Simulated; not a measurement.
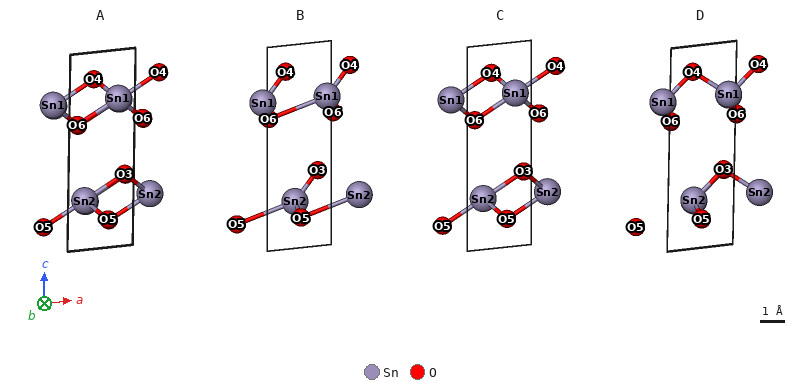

4 geometries from one relaxation of crystalline SnO$_{2}$ (set up in P1), in shuffled order. A ball-and-stick model of the cell of the calculation, seen along the b axis.

Case: all O atoms moved 0.8 Å in one direction; relaxed back.

The calculation used an electronic-structure code, DFT r2SCAN, scalar-relativistic, plane waves, PAW. Set-up: plane-wave cutoff 500 eV; k-point mesh 12 × 12 × 8; occupations gaussian; smearing width 0.05 eV; no spin polarisation; cell and atoms relaxed; force threshold 0.01 eV/Å; at most 80 steps.

**Order the frames from highest to lowest energy.**

B, D, A, C. They are steps 0, 1, 3, 8, at +11.515 eV per cell of the calculation, +3.884 eV per cell of the calculation, +52.6 meV per cell of the calculation relative to the last. The largest moves relative to the cell, 0.53 Å, are those of Sn1 and Sn2. Sn1 goes in a general direction near [−3 1 0]. By element the largest moves are Sn 0.53 Å, O 0.27 Å. The drawn cell changes as follows: a = b unchanged at 3.210 Å, c 8.905 → 8.920 Å (+0.2 %); the volume changes by +0.2 %. Some distances before and after: Sn1–O4 2.731 → 2.094 Å, Sn1–O6 2.692 → 2.094 Å, Sn1–O6 (another image) 1.608 → 2.094 Å, Sn1–O4 (another image) 2.515 → 2.094 Å. New near contacts form, among them: Sn1–O4 (2.51 → 2.09 Å), Sn1–O4 (2.73 → 2.09 Å), Sn2–O3 (2.51 → 2.09 Å), Sn2–O3 (2.73 → 2.09 Å). Bond angles that change, for instance: O4–Sn1–O6 110.0° → 79.9°, O6–Sn1–O6 130.0° → 100.1°, Sn1–O6–Sn1 130.0° → 100.1°. The space group (tolerance 0.01 Å) goes from P1 (No. 1) to R-3m (No. 166). Over 7 accepted moves (8 points after the start) the energy falls by 11.515 eV per cell of the calculation. Largest force component: 14 eV/Å at the start, 0.0019 eV/Å at the end. Pressure: 72.61 GPa at the start and −0.04 GPa at the end. At 1 point the geometry stayed and the basis and grid were re-selected for the new cell (energy shift of 0.1 meV per cell of the calculation at most each time). Cost: 11 min on 2 threads of Intel(R) Xeon(R) 6975P-C (Granite Rapids), on a shared host, peak memory 1.7 GiB.

Limits of the set-up: without a dispersion correction the spacing of layers or molecules that only dispersion holds together is unreliable.
